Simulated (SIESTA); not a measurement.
# Energy of ZrO₂ along an even scaling of the cell

System: ZrO₂ (3 atoms in the cell).
Method: Kohn-Sham DFT of a periodic cell, PBE, PseudoDojo 0.4 standard, converted to PSML, no spin polarisation (SIESTA 5.4.2).

The 7 runs differ only in the geometry, by an even scaling of the cell at fixed fractional positions. The structure derives from a Materials Project entry.

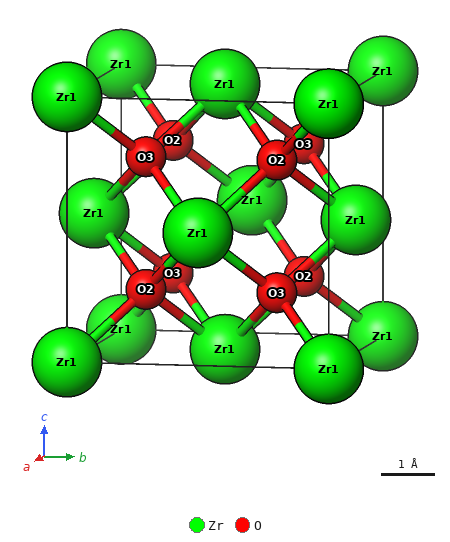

Figure 1. The structure of run 4 (ball-and-stick view of the cell 4 times as large as that of the calculation, set on its symmetry axes, seen slightly off an axis; atoms are numbered from 1 in the order of the input). An atom can appear more than once, as a periodic image.

## Input of run 4
```
SystemName                      ZrO2
SystemLabel                     ZrO2
NumberOfSpecies                 2
NumberOfAtoms                   3
%block ChemicalSpeciesLabel
  1  40 Zr
  2   8 O
%endblock ChemicalSpeciesLabel

LatticeConstant                 1.0 Ang
%block LatticeVectors
     0.0000000000     2.5450727058     2.5450727058
     2.5450727058     0.0000000000     2.5450727058
     2.5450727058     2.5450727058     0.0000000000
%endblock LatticeVectors
AtomicCoordinatesFormat         Fractional
%block AtomicCoordinatesAndAtomicSpecies
     0.0000000000     0.0000000000     0.0000000000  1  Zr
     0.7500000000     0.7500000000     0.7500000000  2  O
     0.2500000000     0.2500000000     0.2500000000  2  O
%endblock AtomicCoordinatesAndAtomicSpecies

%block kgrid.MonkhorstPack
    9   0   0  0.0
    0   9   0  0.0
    0   0   9  0.0
%endblock kgrid.MonkhorstPack
XC.Functional                   GGA
XC.Authors                      PBE
PAO.BasisSize                   DZP
PAO.EnergyShift                 0.003 Ry
Mesh.Cutoff                     800 Ry
OccupationFunction              FD
ElectronicTemperature           0.05 eV
MaxSCFIterations                120
SCF.MustConverge                false
SCF.Mixer.Method                Pulay
SCF.Mixer.Weight                0.25
SCF.Mixer.History               8
SCF.DM.Tolerance                5.0e-05
SCF.H.Tolerance                 1.0e-03 eV
WriteForces                     true
Charge.Mulliken                 end
Charge.Hirshfeld                end
Charge.Voronoi                  end
SaveRho                         true
SaveElectrostaticPotential      true
%block PAO.Basis
  Zr 5
  n=4 0 2
    3.497 0.000
  n=5 0 2
    9.041 0.000
  n=4 1 2
    4.057 0.000
  n=5 1 1
    9.041
  n=4 2 2
    7.356 0.000
%endblock PAO.Basis
```

Command:
```bash
siesta < ZrO2.fdf > ZrO2.out 2>&1
```

Run 5 has the same physical settings and fractional positions; its lattice vectors (Å) are:
```
   0.000000    2.561928    2.561928
   2.561928    0.000000    2.561928
   2.561928    2.561928    0.000000
```

## Results, with one run withheld

| run | volume per atom (Å³) | free energy per atom, from the lowest run given (meV) | pressure (GPa) | gap on the mesh (eV) |
| --- | --- | --- | --- | --- |
| 1 | 10.331 | 89.80 | 28.80 | 3.33 |
| 2 | 10.551 | 55.35 | 21.59 | 3.28 |
| 3 | 10.770 | 29.98 | 15.43 | 3.24 |
| 4 | 10.990 | 12.69 | 9.82 | 3.19 |
| 5 | 11.210 | ? | ? | ? |
| 6 | 11.430 | 0.00 | −0.11 | 3.09 |
| 7 | 11.650 | 3.19 | −4.42 | 3.04 |

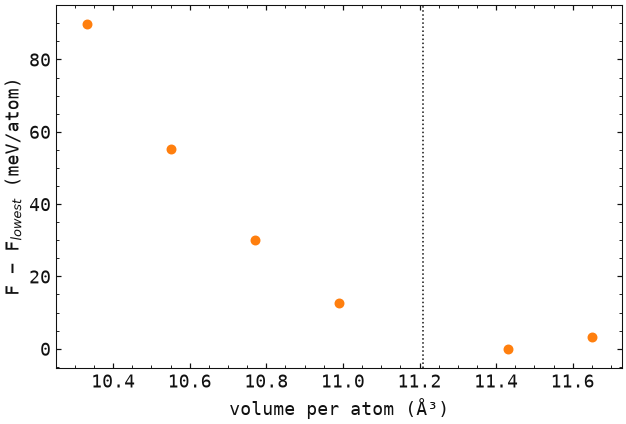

Figure 2. Free energy per atom of the runs given; the dotted line marks run 5.

Fit the runs given and predict run 5.

A cubic polynomial in V^(−2/3) (the Birch–Murnaghan form), fitted to the 6 runs given, misses them by at most 0.03 meV per atom. With x = V^(−2/3) − 0.20295 Å⁻², it reads F = 16.135 + 5588 x + 4.817e+05 x² − 1.9419e+05 x³ (meV per atom). At run 5 it gives 2.94 meV per atom, and the run itself gives 2.96. The slope of the fit gives a pressure −dF/dV of 4.56 GPa there, and the run prints 4.48 GPa. The two needn't agree exactly: the fit is approximate, and the printed stress carries an error of its own. The fit has its minimum at 11.422 Å³ per atom, where V d²F/dV² gives 235 GPa: the bulk modulus at this level, since symmetry fixes the shape and the positions. The gap on the mesh goes, without turning, from 3.33 eV in run 1 to 3.04 eV in run 7; run 5 has 3.14 eV. These are gaps of this functional on this mesh, which can miss the band edges; they aren't the measured gap.

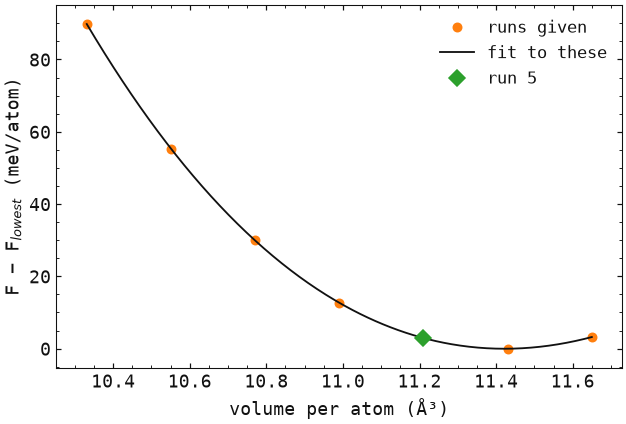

Figure 3. The fit and the withheld run.

## Some lines of the output (run 5)
```
[...]
outcell: Cell volume (Ang**3)        :     33.6303
stepf: Fermi-Dirac step function
siesta: Etot    =     -2274.859184
siesta: FreeEng =     -2274.859184
        iscf     Eharris(eV)        E_KS(eV)     FreeEng(eV)     dDmax    Ef(eV) dHmax(eV)
siesta: E_KS(eV) =            -2282.2984
siesta: E_KS - E_eggbox =     -2282.2984
siesta: Etot    =     -2282.298430
siesta: FreeEng =     -2282.298430
siesta:         Fermi =      -5.703087
siesta: Cell volume =         33.630300 Ang**3
    Orbital volume contribution        =           2.409057 eV
```

Notes: Points of doubt noted for this run: mulliken charges mean little with such far-reaching orbitals. With a small basis of atomic orbitals these values can differ much from converged plane-wave results.

Cost: 7 timed runs behind this (PBE single point; inputs of 3 atoms) took 59 to 66 s of wall time each (median 62 s), on one thread of Arm Neoverse V1. Launch command of the longest: `siesta ZrO2.fdf > ZrO2.out 2>&1`. The hosts were shared with other jobs, which can slow a run.
